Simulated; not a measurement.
Geometry relaxation of GaAs (part 1 of 2)

GaAs (slab, 6 atoms in the cell), computed with DFT PBEsol, scalar-relativistic, plane waves, PAW, no spin polarisation.

The structure derives from an entry of the Crystallography Open Database. The input holds or restrains some coordinates. It belongs to a series of runs on one base structure; here: clean slab, lower half held. Figures and captions count atoms from 1; the log counts them from 0 in places.

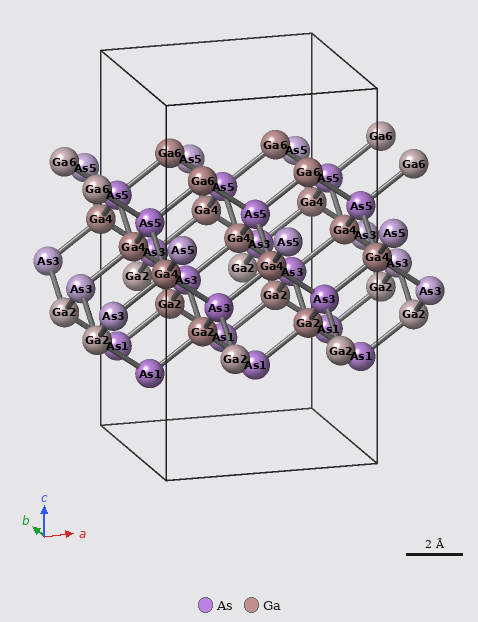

**Figure 1.** The starting structure (ball-and-stick view of the 2 × 2 repeat of the cell, with the vacuum cut short, seen slightly off an axis; neighbours outside the cell are drawn fainter; atoms are numbered from 1 in the order of the input). An atom can appear more than once, as a periodic image. Near neighbours in the periodic cell (some may lie outside the picture): As has 2 Ga at 2.45 Å; Ga has 4 As at 2.45 Å; As has 4 Ga at 2.45 Å; Ga has 2 As at 2.45 Å.

### The input
```yaml
crystal:
  lattice:
    - [4.0010046534, 0.0, 0.0]
    - [0.0, 4.0010046534, 0.0]
    - [0.0, 0.0, 24.072843805]
  atoms:
    - { symbol: As, position: [0.0, 0.5, 0.3530949675] }
    - { symbol: Ga, position: [0.5, 0.5, 0.4118569805] }
    - { symbol: As, position: [0.5, 0.0, 0.4706189935] }
    - { symbol: Ga, position: [0.0, 0.0, 0.5293810065] }
    - { symbol: As, position: [0.0, 0.5, 0.5881430195] }
    - { symbol: Ga, position: [0.5, 0.5, 0.6469050325] }
basis:
  ecutwfc: 420
kpoints:
  mp_grid: { grid: [7, 7, 1] }
hamiltonian:
  xc: pbesol
scf:
  occupations: { method: gaussian, width: 0.05 }
output:
  forces: true
  eigenvalues: true
  write_density: true
  write_potential: true
  elf: true
  volumetric_format: npy
relax:
  adjacent_minimum: "off"
  f_tol: 0.03
  max_steps: 70
  constraints: [{ sites: [0, 1, 2] }]
efield:
  axis: 3
  dipole_correction: true
  ramp_width: 0.04
```

Launch command:
```bash
dft run input.yaml --threads 2 --pin off --max-ram 5120MiB --backend cpu --events-out ev --progress --plain --runs-dir out
```

### The program's output
```
Engine: dft, aarch64-unknown-linux-gnu
Pseudopotentials: kind: paw
Pseudopotential: As, paw, valence charge 15, recommended cutoff 420 eV (normal), As.paw
Pseudopotential: Ga, paw, valence charge 13, recommended cutoff 420 eV (normal), Ga.paw
Functional definition: PBEsol
  exchange = pbesol_x
  correlation = pbesol_c
Crystal: 6 atoms, lattice volume = 385.359 Å³
Basis set: ecut = 420 eV, 7513 PW (Γ), exchange–correlation on 54×54×324 points (8 copies of the dense FFT grid, shifted against one another)
Bands: 51, of which v1, the nominal top of the filled ones, is band 42 counted from 1 (41 counted from 0)
Symmetry: 4 space group operations
Space group: Pmm2 (ITA 25), of the structure as read, at distance tolerance 7.3e-5 Å
k-points: 16 of 49
Non-local potential: As, projectors of the file, l = 0: 2, l = 1: 2, l = 2: 3, l = 3: 1
Non-local potential: Ga, projectors of the file, l = 0: 2, l = 1: 2, l = 2: 3, l = 3: 1
PAW form: soft (Blöchl's): semilocal exchange-correlation on the pseudo side does not see the compensation charge
PAW frozen core: As, regenerated for the run's functional, and the local potential with it (the file was generated under x = pbe(κ = 0.804, μ = 0.2195149727645171), c = pbe(β = 0.06672455060314922))
PAW frozen core: Ga, regenerated for the run's functional, and the local potential with it (the file was generated under x = pbe(κ = 0.804, μ = 0.2195149727645171), c = pbe(β = 0.06672455060314922))
PAW one-centre angular grid: As, 590 points (default); XC on 64 Gauss nodes
PAW one-centre angular grid: Ga, 590 points (default); XC on 64 Gauss nodes
Initial density: superposition of atomic densities (neutral atoms: chi_scale 0, normalization atom), corrected by the library's trained network
Initial wavefunctions: pseudopotential atomic-orbital guess
Functional: x = pbesol(κ = 0.804, μ = 0.12345679012345678), c = pbesol(β = 0.046)
SCF iter   1: F=—  HF=-25667.215732 eV  |F-HF|=—  |Δ(HF+E_count)|=         —  Δρ=3.28e-3  dr2=8.91e-1  ethr=1.77e-3  p=0.107 e·Å  D=5.02e-2 V/Å  ΔV_dip=-1.21 eV  dr2_dipole=3.85e-1  V_vac-E_F(+/−)=4.62/5.82 eV  ⟨swp⟩=7.1  Hψ=3152  notcnv=0  defer=12
efield: sawtooth ramp at fractional position 0.9800 (placed from the atoms, in the widest stretch of the axis that holds none; the zero of the levels goes with the place), width 0.0400; the density the first Hamiltonian is built on has a dipole p = 0.107 e·Å; the dipole correction subtracts the counter field D = 5.02e-2 V/Å, which shifts the + side's vacuum level by -1.21 eV against the − side's; the planar-averaged density in the ramp window peaks in size at 5.3e-6 e/Å³
preconditioner: auto → LDOS  [metal: Δε(μ)=0.029 eV  Ē_g=13.770 eV  σ=0.050 eV  W_gap=0.30  n_scr=60 (ndim 8)  ℏωp=13.9 eV  f_vac=0.586  D(μ)=5.54/eV (n_scr^D=24)  β→1.0]
SCF iter   2: F=—  HF=-25667.179085 eV  |F-HF|=—  |Δ(HF+E_count)|=   3.66e-2  Δρ=1.36e-3  dr2=2.09e-2  ethr=1.06e-3  p=0.110 e·Å  D=5.15e-2 V/Å  ΔV_dip=-1.24 eV  dr2_dipole=4.51e-3  V_vac-E_F(+/−)=4.55/5.79 eV  ⟨swp⟩=2.0  Hψ=1031  notcnv=0  defer=53
SCF iter   3: F=—  HF=-25667.179035 eV  |F-HF|=—  |Δ(HF+E_count)|=   4.93e-5  Δρ=5.99e-4  dr2=2.50e-3  ethr=2.49e-5  p=0.112 e·Å  D=5.27e-2 V/Å  ΔV_dip=-1.27 eV  dr2_dipole=1.06e-5  V_vac-E_F(+/−)=4.53/5.80 eV  ⟨swp⟩=2.0  Hψ=1454  notcnv=0  defer=53
SCF iter   4: F=—  HF=-25667.178582 eV  |F-HF|=—  |Δ(HF+E_count)|=   4.54e-4  Δρ=2.84e-4  dr2=6.00e-4  ethr=2.98e-6  p=0.113 e·Å  D=5.33e-2 V/Å  ΔV_dip=-1.28 eV  dr2_dipole=1.18e-6  V_vac-E_F(+/−)=4.52/5.80 eV  ⟨swp⟩=2.0  Hψ=1436  notcnv=0  defer=53
SCF iter   5: F=—  HF=-25667.178610 eV  |F-HF|=—  |Δ(HF+E_count)|=   2.87e-5  Δρ=1.92e-4  dr2=7.81e-4  ethr=7.14e-7  p=0.115 e·Å  D=5.41e-2 V/Å  ΔV_dip=-1.30 eV  dr2_dipole=2.85e-4  V_vac-E_F(+/−)=4.50/5.81 eV  ⟨swp⟩=2.0  Hψ=1351  notcnv=0  defer=53
SCF iter   6: F=—  HF=-25667.178536 eV  |F-HF|=—  |Δ(HF+E_count)|=   7.44e-5  Δρ=8.99e-5  dr2=1.26e-4  ethr=7.14e-7  p=0.116 e·Å  D=5.44e-2 V/Å  ΔV_dip=-1.31 eV  dr2_dipole=3.80e-5  V_vac-E_F(+/−)=4.50/5.81 eV  ⟨swp⟩=2.0  Hψ=1034  notcnv=0  defer=53
SCF iter   7: F=—  HF=-25667.178528 eV  |F-HF|=—  |Δ(HF+E_count)|=   7.56e-6  Δρ=4.87e-5  dr2=4.17e-5  ethr=1.50e-7  p=0.116 e·Å  D=5.46e-2 V/Å  ΔV_dip=-1.32 eV  dr2_dipole=1.34e-5  V_vac-E_F(+/−)=4.49/5.81 eV  ⟨swp⟩=2.0  Hψ=1182  notcnv=0  defer=53
SCF iter   8: F=-25667.178517 eV  HF=-25667.178522 eV  |F-HF|=4.78e-6  |Δ(HF+E_count)|=   6.62e-6  Δρ=2.00e-5  dr2=8.10e-6  ethr=2.68e-8  p=0.116 e·Å  D=5.47e-2 V/Å  ΔV_dip=-1.32 eV  dr2_dipole=3.05e-7  V_vac-E_F(+/−)=4.49/5.81 eV  ⟨swp⟩=19.9  Hψ=8173  notcnv=0
SCF 1 converged in 8 iterations: F = -25667.178517 eV  dr2 = 8.10e-6
  greatest PAW one-centre occupation: 0.999 electrons in one spin orbital (limit 2), on the As atom at site 0 (counted from 0), in its partial waves of l = 2
relax step   1: F+E_penalty+E_count = -25667.17851698 eV  Δ(F+E_penalty+E_count) = +0.000e0 eV  max|allowed force component| = 4.125e-1 eV/Å  Δτ_max = 0.0000 Å  (8 SCF iters, dr2 threshold 2.25e-5 eV, accepted)
Initial density: handed on by an earlier stage of this run
Initial wavefunctions: those handed on with the density
iter 1 solved again at ethr=7.41e-5 eV; its pass at ethr=3.10e-3 eV (dr2=6.22e-2 eV) is discarded
SCF iter   1: F=—  HF=-25667.195971 eV  |F-HF|=—  |Δ(HF+E_count)|=         —  Δρ=1.28e-3  dr2=6.69e-2  ethr=7.41e-5  p=0.116 e·Å  D=5.47e-2 V/Å  ΔV_dip=-1.32 eV  dr2_dipole=2.96e-2  V_vac-E_F(+/−)=4.51/5.83 eV  ⟨swp⟩=1.1  Hψ=2175  notcnv=0  defer=51
efield: sawtooth ramp at fractional position 0.9800 (handed on by an earlier solve), width 0.0400; the density the first Hamiltonian is built on has a dipole p = 0.116 e·Å; the dipole correction subtracts the counter field D = 5.47e-2 V/Å, which shifts the + side's vacuum level by -1.32 eV against the − side's; the planar-averaged density in the ramp window peaks in size at 5.9e-6 e/Å³
preconditioner: auto → LDOS  [metal: Δε(μ)=0.042 eV  Ē_g=13.727 eV  σ=0.050 eV  W_gap=0.43  n_scr=60 (ndim 8)  ℏωp=13.9 eV  f_vac=0.585  D(μ)=7.92/eV (n_scr^D=50)  β→1.0]
SCF iter   2: F=—  HF=-25667.194182 eV  |F-HF|=—  |Δ(HF+E_count)|=   1.79e-3  Δρ=4.00e-4  dr2=7.63e-3  ethr=7.41e-5  p=0.115 e·Å  D=5.41e-2 V/Å  ΔV_dip=-1.30 eV  dr2_dipole=3.16e-3  V_vac-E_F(+/−)=4.52/5.82 eV  ⟨swp⟩=1.0  Hψ=765  notcnv=0  defer=51
SCF iter   3: F=—  HF=-25667.194295 eV  |F-HF|=—  |Δ(HF+E_count)|=   1.13e-4  Δρ=3.00e-4  dr2=1.55e-3  ethr=9.08e-6  p=0.114 e·Å  D=5.36e-2 V/Å  ΔV_dip=-1.29 eV  dr2_dipole=4.51e-4  V_vac-E_F(+/−)=4.52/5.81 eV  ⟨swp⟩=2.0  Hψ=1075  notcnv=0  defer=51
SCF iter   4: F=—  HF=-25667.194117 eV  |F-HF|=—  |Δ(HF+E_count)|=   1.78e-4  Δρ=1.40e-4  dr2=2.14e-4  ethr=1.85e-6  p=0.114 e·Å  D=5.36e-2 V/Å  ΔV_dip=-1.29 eV  dr2_dipole=7.76e-7  V_vac-E_F(+/−)=4.52/5.81 eV  ⟨swp⟩=2.0  Hψ=1369  notcnv=0  defer=51
SCF iter   5: F=—  HF=-25667.194070 eV  |F-HF|=—  |Δ(HF+E_count)|=   4.65e-5  Δρ=6.18e-5  dr2=1.08e-4  ethr=2.55e-7  p=0.114 e·Å  D=5.36e-2 V/Å  ΔV_dip=-1.29 eV  dr2_dipole=6.61e-7  V_vac-E_F(+/−)=4.52/5.81 eV  ⟨swp⟩=2.0  Hψ=1135  notcnv=0  defer=51
SCF iter   6: F=—  HF=-25667.194063 eV  |F-HF|=—  |Δ(HF+E_count)|=   7.32e-6  Δρ=3.86e-5  dr2=5.17e-5  ethr=1.28e-7  p=0.114 e·Å  D=5.35e-2 V/Å  ΔV_dip=-1.29 eV  dr2_dipole=7.24e-6  V_vac-E_F(+/−)=4.52/5.81 eV  ⟨swp⟩=1.4  Hψ=771  notcnv=0  defer=51
SCF iter   7: F=—  HF=-25667.194059 eV  |F-HF|=—  |Δ(HF+E_count)|=   4.08e-6  Δρ=1.97e-5  dr2=1.33e-5  ethr=6.15e-8  p=0.114 e·Å  D=5.36e-2 V/Å  ΔV_dip=-1.29 eV  dr2_dipole=8.15e-7  V_vac-E_F(+/−)=4.52/5.81 eV  ⟨swp⟩=1.4  Hψ=779  notcnv=0  defer=51
SCF iter   8: F=-25667.194055 eV  HF=-25667.194057 eV  |F-HF|=1.93e-6  |Δ(HF+E_count)|=   1.61e-6  Δρ=7.01e-6  dr2=1.60e-6  ethr=1.27e-8  p=0.114 e·Å  D=5.36e-2 V/Å  ΔV_dip=-1.29 eV  dr2_dipole=6.77e-7  V_vac-E_F(+/−)=4.52/5.81 eV  ⟨swp⟩=19.4  Hψ=7904  notcnv=0
SCF 2 converged in 8 iterations: F = -25667.194055 eV  dr2 = 1.60e-6
relax step   2: F+E_penalty+E_count = -25667.19405520 eV  Δ(F+E_penalty+E_count) = -1.554e-2 eV  max|allowed force component| = 3.252e-2 eV/Å  Δτ_max = 0.0618 Å  (8 SCF iters, dr2 threshold 1.06e-5 eV, accepted)
SCF iter   1: F=—  HF=-25667.194039 eV  |F-HF|=—  |Δ(HF+E_count)|=         —  Δρ=1.09e-4  dr2=4.35e-4  ethr=2.87e-6  p=0.114 e·Å  D=5.36e-2 V/Å  ΔV_dip=-1.29 eV  dr2_dipole=1.80e-4  V_vac-E_F(+/−)=4.52/5.81 eV  ⟨swp⟩=2.0  Hψ=1298  notcnv=0  defer=53
efield: sawtooth ramp at fractional position 0.9800 (handed on by an earlier solve), width 0.0400; the density the first Hamiltonian is built on has a dipole p = 0.114 e·Å; the dipole correction subtracts the counter field D = 5.36e-2 V/Å, which shifts the + side's vacuum level by -1.29 eV against the − side's; the planar-averaged density in the ramp window peaks in size at 6.1e-6 e/Å³
preconditioner: auto → LDOS  [metal: Δε(μ)=0.036 eV  Ē_g=13.724 eV  σ=0.050 eV  W_gap=0.39  n_scr=60 (ndim 8)  ℏωp=13.9 eV  f_vac=0.585  D(μ)=8.09/eV (n_scr^D=50)  β→1.0]
SCF iter   2: F=—  HF=-25667.194027 eV  |F-HF|=—  |Δ(HF+E_count)|=   1.20e-5  Δρ=4.04e-5  dr2=9.01e-5  ethr=5.18e-7  p=0.114 e·Å  D=5.36e-2 V/Å  ΔV_dip=-1.29 eV  dr2_dipole=3.59e-5  V_vac-E_F(+/−)=4.52/5.81 eV  ⟨swp⟩=1.0  Hψ=944  notcnv=0  defer=53
SCF iter   3: F=—  HF=-25667.194131 eV  |F-HF|=—  |Δ(HF+E_count)|=   1.04e-4  Δρ=3.41e-5  dr2=1.27e-5  ethr=1.07e-7  p=0.114 e·Å  D=5.36e-2 V/Å  ΔV_dip=-1.29 eV  dr2_dipole=6.98e-7  V_vac-E_F(+/−)=4.52/5.81 eV  ⟨swp⟩=2.1  Hψ=912  notcnv=0  defer=53
SCF iter   4: F=—  HF=-25667.194130 eV  |F-HF|=—  |Δ(HF+E_count)|=   1.46e-6  Δρ=1.31e-5  dr2=2.60e-6  ethr=1.52e-8  p=0.114 e·Å  D=5.36e-2 V/Å  ΔV_dip=-1.29 eV  dr2_dipole=4.22e-9  V_vac-E_F(+/−)=4.52/5.81 eV  ⟨swp⟩=2.0  Hψ=1185  notcnv=0  defer=53
SCF iter   5: F=—  HF=-25667.194129 eV  |F-HF|=—  |Δ(HF+E_count)|=   3.08e-7  Δρ=7.96e-6  dr2=1.30e-6  ethr=3.10e-9  p=0.114 e·Å  D=5.36e-2 V/Å  ΔV_dip=-1.29 eV  dr2_dipole=8.72e-9  V_vac-E_F(+/−)=4.52/5.81 eV  ⟨swp⟩=2.0  Hψ=931  notcnv=0  defer=53
SCF iter   6: F=—  HF=-25667.194129 eV  |F-HF|=—  |Δ(HF+E_count)|=   1.18e-7  Δρ=4.64e-6  dr2=7.52e-7  ethr=1.54e-9  p=0.114 e·Å  D=5.36e-2 V/Å  ΔV_dip=-1.29 eV  dr2_dipole=8.16e-8  V_vac-E_F(+/−)=4.52/5.81 eV  ⟨swp⟩=2.0  Hψ=1007  notcnv=0  defer=53
SCF iter   7: F=-25667.194129 eV  HF=-25667.194129 eV  |F-HF|=4.56e-8  |Δ(HF+E_count)|=   4.91e-8  Δρ=1.60e-6  dr2=5.93e-8  ethr=1.19e-10  p=0.114 e·Å  D=5.36e-2 V/Å  ΔV_dip=-1.29 eV  dr2_dipole=1.02e-8  V_vac-E_F(+/−)=4.52/5.81 eV  ⟨swp⟩=13.1  Hψ=5843  notcnv=0
SCF 3 converged in 7 iterations: F = -25667.194129 eV  dr2 = 5.93e-8
relax step   3: F+E_penalty+E_count = -25667.19412904 eV  Δ(F+E_penalty+E_count) = -7.384e-5 eV  max|allowed force component| = 9.989e-3 eV/Å  Δτ_max = 0.0039 Å  (7 SCF iters, accepted)
```

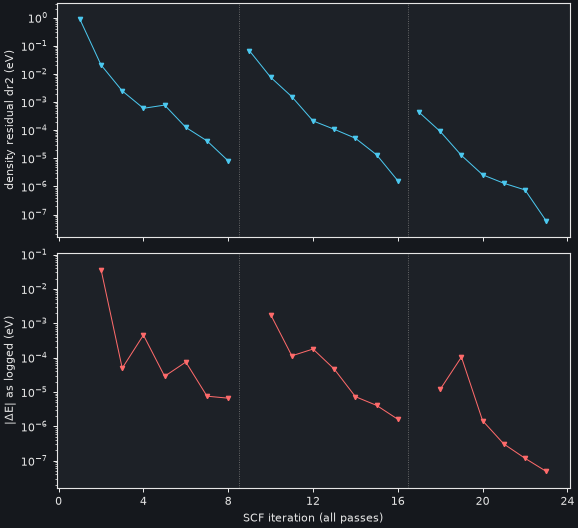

**Figure 2.** Convergence of the self-consistent field: density residual dr2 and size of the energy change against the SCF iteration. The dotted lines part the SCF passes of the relaxation: geometry steps, rejected trials and re-solves on a re-selected basis. The passes take 8, 8 and 7 iterations.

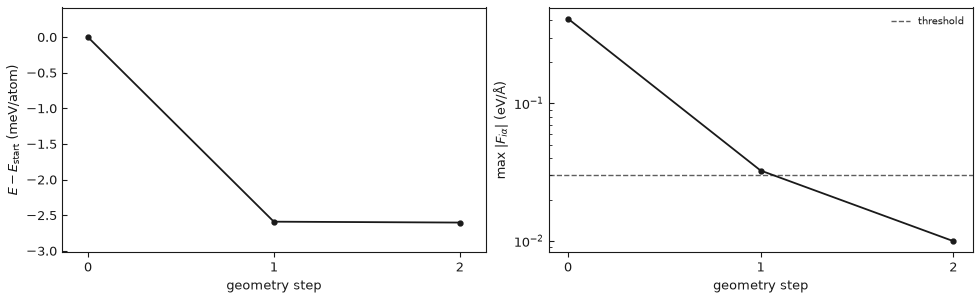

**Figure 3.** Progress of the restrained relaxation, step by step (the first geometry is step 0 here and step 1 in the log).

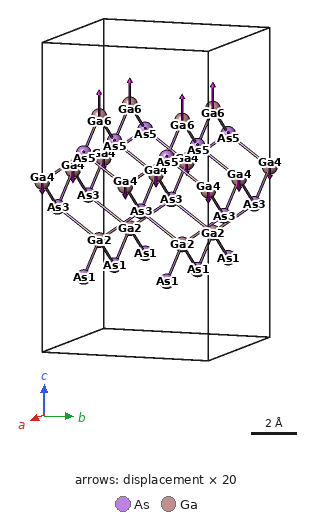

**Figure 4.** The starting structure with the displacements as pink arrows, magnified 20 times (ball-and-stick view of the 2 × 2 repeat of the cell, with the vacuum cut short, seen slightly off an axis). After 2 geometry steps the energy has fallen by 2.6 meV per atom. Largest force component left free by the constraints: 0.41 eV/Å at the start, 0.01 eV/Å at the end. The atom that moves furthest is Ga6 (0.062 Å). Largest moves by element: Ga 0.062 Å, As 0.007 Å. The cell stays as it was. Among the contacts that change: As5–Ga6 2.450 → 2.482 Å, Ga4–As5 2.450 → 2.472 Å, As3–Ga4 2.450 → 2.432 Å. Among the angles that change: Ga6–As5–Ga6 109.5° → 107.4°, As5–Ga6–As5 109.5° → 107.4°. (Atoms are counted from 1 in the order of the input.)

Timing: a run of the PBEsol relaxation behind this (6 atoms in its input) took 43 s (wall time) on 2 threads of AMD EPYC 7R43 (Zen 3), with a peak memory of 0.73 GiB. The host was shared, and the program was a development build.
